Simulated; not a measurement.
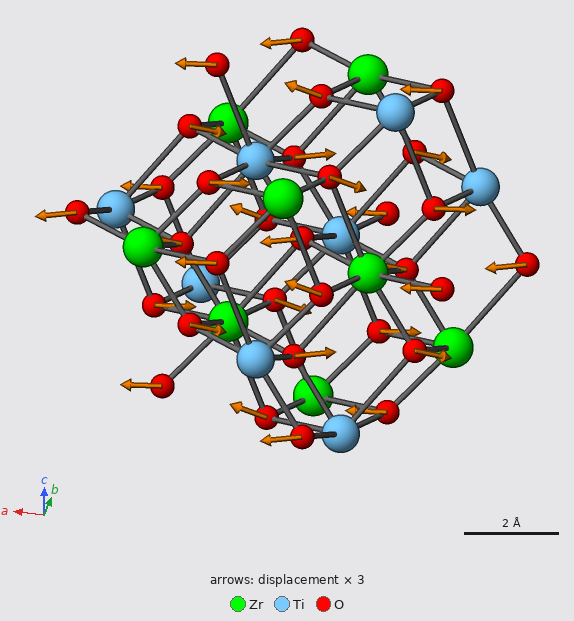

A relaxation of solid ZrTiO₄ (set up in Pban). The starting structure is drawn; orange arrows show the displacements (the part carried along by the change of the cell is left out), magnified 3 times.

Style: ball-and-stick. Shown: the atoms within 5.0 Å of the atom that moves most (axes of the cell of the calculation, reduced to other axes), from a free direction. Lengths and directions refer to the drawn axes.

Case: 2 of 4 Zr sites taken by Ti, cell and atoms relaxed.

All numbers below come from an electronic-structure code, DFT PBE, scalar-relativistic, plane waves, PAW. Settings: plane-wave cutoff 420 eV; k-point mesh 6 × 6 × 4; occupations gaussian; smearing width 0.02 eV; no spin polarisation; cell and atoms relaxed; force threshold 0.015 eV/Å; at most 60 steps.

### Atoms of which element are displaced furthest, and by how much?

Oxygen: up to 0.31 Å, against 0.00 Å for zirconium.

### Describe the change and its energy.

The energy falls by 121 meV per atom in 8 accepted moves (10 points after the start). The largest force component goes from 2.3 to 0.00072 eV/Å. Pressure: 2.24 GPa at the start and 0.00 GPa at the end. The SCF was repeated twice at an unchanged geometry on a basis and grid sized afresh for the cell, which shifted the energy by 0.2 meV per atom at most. The largest moves relative to the cell, 0.31 Å, are those of O atoms. Zr and Ti stay in place. The drawn cell changes as follows: a 4.957 → 5.125 Å (+3.4 %), b 5.311 → 5.130 Å (−3.4 %), c 4.957 → 4.908 Å (−1.0 %); the volume changes by −1.1 %. Some distances before and after: O–Zr 2.460 → 2.218 Å, O–Zr 1.983 → 2.214 Å, O–Ti 1.983 → 1.872 Å, O–Ti 2.460 → 2.559 Å. Among the angles between lasting bonds that change: Ti–O–Zr 109.2° → 95.8°, Zr–O–Ti 109.2° → 120.2°, Zr–O–Ti 90.8° → 95.7°. The space group (tolerance 0.01 Å) goes from Pban (No. 50) to P4/nbm (No. 125). Cost: 2.8 min on 2 threads of Intel(R) Xeon(R) Platinum 8488C (Sapphire Rapids), with other jobs on the host, peak memory 0.7 GiB.
